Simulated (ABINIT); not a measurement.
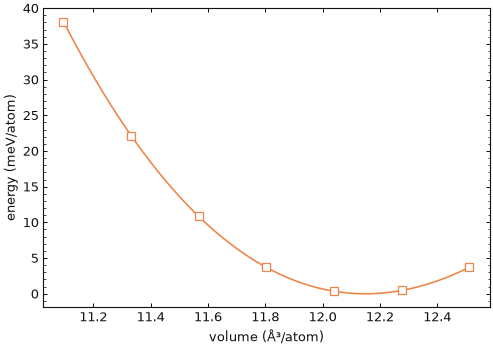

The figure shows the energy against volume for MgO, space group P6_3mc (No. 186).

The given structure:
```cif
data_structure
_symmetry_space_group_name_H-M 'P 1'
_symmetry_Int_Tables_number 1
_cell_length_a 3.3078
_cell_length_b 3.3078
_cell_length_c 4.9829
_cell_angle_alpha 90.000
_cell_angle_beta 90.000
_cell_angle_gamma 120.000
_cell_volume 47.22
loop_
_atom_site_label
_atom_site_type_symbol
_atom_site_fract_x
_atom_site_fract_y
_atom_site_fract_z
_atom_site_occupancy
Mg1 Mg 0.66667 0.33333 0.50216 1
Mg2 Mg 0.33333 0.66667 0.00216 1
O1 O 0.66667 0.33333 0.90244 1
O2 O 0.33333 0.66667 0.40244 1
```

Method: plane-wave DFT, no spin polarisation; energies at scaled volumes of the given cell, shape and fractions fixed, counted from the fit's minimum, third-order Birch-Murnaghan fit (ABINIT 10.8.3). Level: PBE.

| setting | value |
| --- | --- |
| k mesh | 9×9×6 |
| occupations | Fermi–Dirac |
| smearing width | 0.05 eV |
| potentials | JTH PAW PBE v2.0 |
| wave cutoff | 625.9 eV |
| program settings | ecut fine grid 1224.51 eV |

From this curve and the settings, what does the calculation give for the pressure at the same points?

The pressure falls from 12.34 GPa at volume 11.10 Å³/atom to −3.34 GPa at 12.51 Å³/atom, and changes sign near 12.14 Å³/atom.

| volume (Å³/atom) | pressure (GPa) |
| --- | --- |
| 11.10 | 12.34 |
| 11.33 | 9.05 |
| 11.57 | 6.06 |
| 11.80 | 3.35 |
| 12.04 | 0.90 |
| 12.28 | −1.32 |
| 12.51 | −3.34 |

Keep in mind: pressures at fixed basis lie under the slope of the energies; the atomic fractions, and in a volume scan the shape, are frozen while scaling, which makes layered, chain and framework solids too stiff.

The PBE equation of state behind this (4 atoms in its input) needed 5.8 min on one thread of Arm Neoverse V1. The command was `abinit run.abi > log 2>&1`. The host was shared, so the time is rough.
